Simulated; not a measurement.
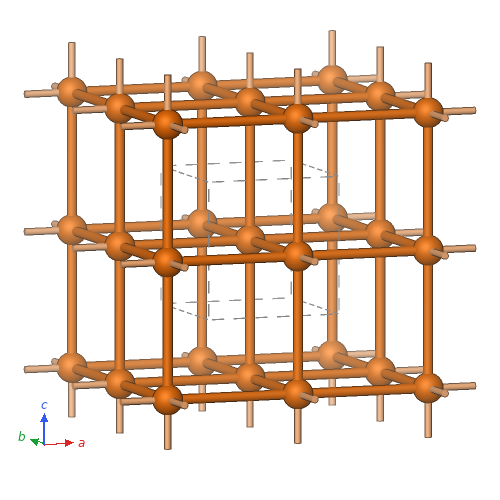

The picture shows a finite piece of the underlying net of a crystal structure, nodes on the atoms' positions. Nodes are coloured by topological kind. Edges to nodes outside the piece are drawn as stubs.

**Describe the net.**

A uninodal 6-connected, three-periodic net. It is the pcu net, known from NaCl, ReO3 and the B-X framework of perovskite.

**Give point symbol and coordination sequence.**

4¹²·6³, sequence 6, 18, 38, 66, 102.

The net was derived as follows. System NaNbO₃ (space group Pm-3m, No. 221); source of the atomic positions: the end point of a relaxation (final pressure about 18 GPa) with DFT PBE, scalar-relativistic, plane waves, PAW. Bonds are taken as Nb–O below 2.2 Å; Na is left out of the net, as the electropositive filling of the structure; no other contact counts. Atoms with one bond or none are removed and atoms with two bonds are replaced by edges, until no such atom is left. Nb is a 6-connected node. O becomes part of the edges.

The PBE cell relaxation behind this (5 atoms in its input) took 45 s of wall time on one thread of Arm Neoverse N1. Launch command: `dft run input.yaml --threads 1 --pin off --max-ram 1228MiB --backend cpu --events-out ev --progress --plain --runs-dir out`. The host was shared, and the program was a development build.
